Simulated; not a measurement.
Cell and atoms:

```xyz
16
Lattice="2.5054 0.0000 0.0000 -1.2527 2.1697 0.0000 0.0000 0.0000 29.9684" Properties=species:S:1:pos:R:3 pbc="T T T"
C     0.0000    1.4465    7.5000
C     0.0000    0.0000    8.0173
C     0.0000    0.0000    9.5538
C     1.2527    0.7232   10.0711
C     1.2527    0.7232   11.6324
C     0.0000    0.0000   12.1497
C     0.0000    0.0000   13.6862
C     0.0000    1.4465   14.2035
C     0.0000    1.4465   15.7648
C     0.0000    0.0000   16.2822
C     0.0000    0.0000   17.8186
C     1.2527    0.7232   18.3359
C     1.2527    0.7232   19.8973
C     0.0000    0.0000   20.4146
C     0.0000    0.0000   21.9510
C     0.0000    1.4465   22.4684
```

Question: Characterise the structure given above.

Answer: The element is carbon. The cell holds 16 atoms. With all contacts inside bonding distance counted, the coordination numbers are C 3 to 4 (mean 3.9). The contacts within bonding distance build C layers parallel to (001).

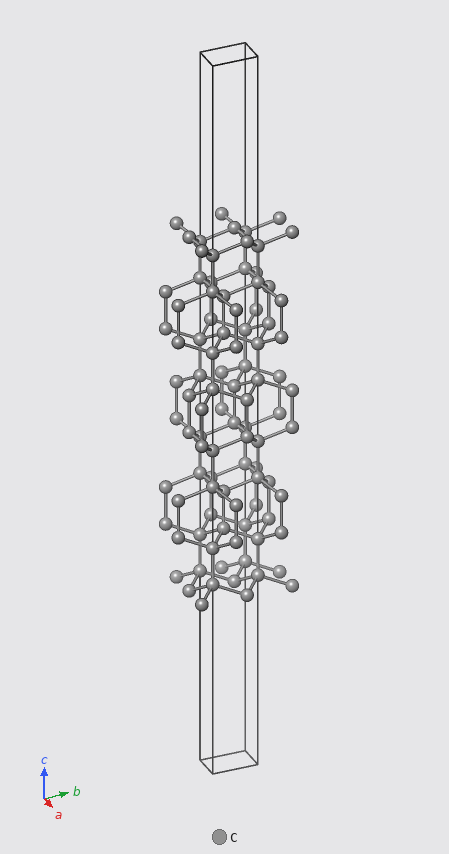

Ball-and-stick representation of a periodic structure, projected slightly off an axis. The frame is the simulation cell; atoms at its boundary are shown with their periodic copies. Outside the box, the atoms bonded to those within are drawn. Colours: carbon grey.

The structure was taken from an entry, possibly a prediction, of the Crystallography Open Database, from which, or from its relaxed cell, a slab was cut. Earlier steps of the study, as a rule a relaxation of our own, may have changed the cell and positions, so they can lie some per cent off the listed ones. It went into a calculation with the program.

At this level of theory the run's own cell isn't at rest (forces up to 4.8 eV/Å), so its distances can differ from those at equilibrium, the more so the softer the solid.

Cost: the PBEsol single point behind this (16 atoms in its input) needed 14 s on 2 threads of Intel Xeon Platinum 8259CL (Skylake/Cascade Lake), with a peak memory of 0.52 GiB. Command: `dft run input.yaml --threads 2 --pin off --max-ram 5120MiB --backend cpu --events-out ev --progress --plain --runs-dir out`. The host was shared with other jobs. The program was a development build.
